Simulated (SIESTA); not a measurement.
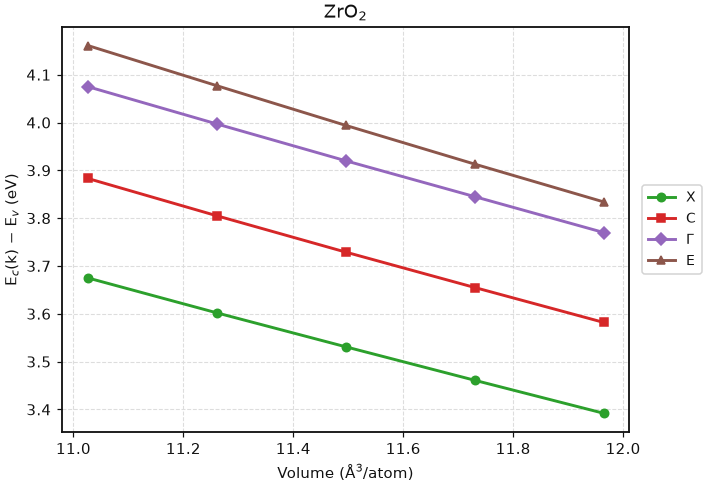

Lowest conduction level at each named k point, counted from the valence-band top at Γ. In reduced coordinates of the cell that was run, X is (−0.5, 0, 0), C is (−0.5, 0, 0.5) and E is (−0.5, 0.5, 0.5).

System: monoclinic ZrO₂, space group P2_1/c, 12 atoms in the cell. The cell is scaled at fixed shape and fractional positions. At 11.50 Å³/atom, a = 5.11 Å, b = 5.17 Å, c = 5.29 Å, α = 90.00°, β = 99.16°, γ = 90.00°. Method: PBE with D3(BJ) dispersion, PseudoDojo 0.4 standard (PBE files), no spin polarisation, no spin-orbit coupling, 4×4×4 k mesh (SIESTA).

Q: How does each level move from 11.03 Å³/atom to 11.96 Å³/atom?

A: X falls by 0.29 eV, C falls by 0.30 eV, Γ falls by 0.31 eV and E falls by 0.33 eV.

Q: Which of these conduction levels is lowest, and does that change?

A: The lowest is the one at X, over the whole range, so among these points the gap stays indirect.

Q: What are the deformation potentials dE/d ln V?

A: Straight lines against ln V have slopes of −3.5 eV at X, −3.7 eV at C, −3.7 eV at Γ and −4.0 eV at E.

The values:
| volume | X (eV) | C (eV) | Γ (eV) | E (eV) |
| --- | --- | --- | --- | --- |
| 11.03 Å³/atom | 3.67 | 3.88 | 4.08 | 4.16 |
| 11.26 Å³/atom | 3.60 | 3.81 | 4.00 | 4.08 |
| 11.50 Å³/atom | 3.53 | 3.73 | 3.92 | 3.99 |
| 11.73 Å³/atom | 3.46 | 3.66 | 3.84 | 3.91 |
| 11.96 Å³/atom | 3.39 | 3.58 | 3.77 | 3.83 |

The basis of atomic orbitals isn't converged, which shifts gaps and empty levels. LDA, GGA and most meta-GGA functionals understate gaps.

Timing: 5 timed runs behind this (PBE+D3(BJ) single point; inputs of 12 atoms) took 3.2 to 3.5 min of wall time each (median 3.2 min), on one thread of Intel Xeon 6975P-C (Granite Rapids). Launch command of the longest: `siesta < ZrO2.fdf > ZrO2.out 2>&1`. The hosts were shared with other jobs.
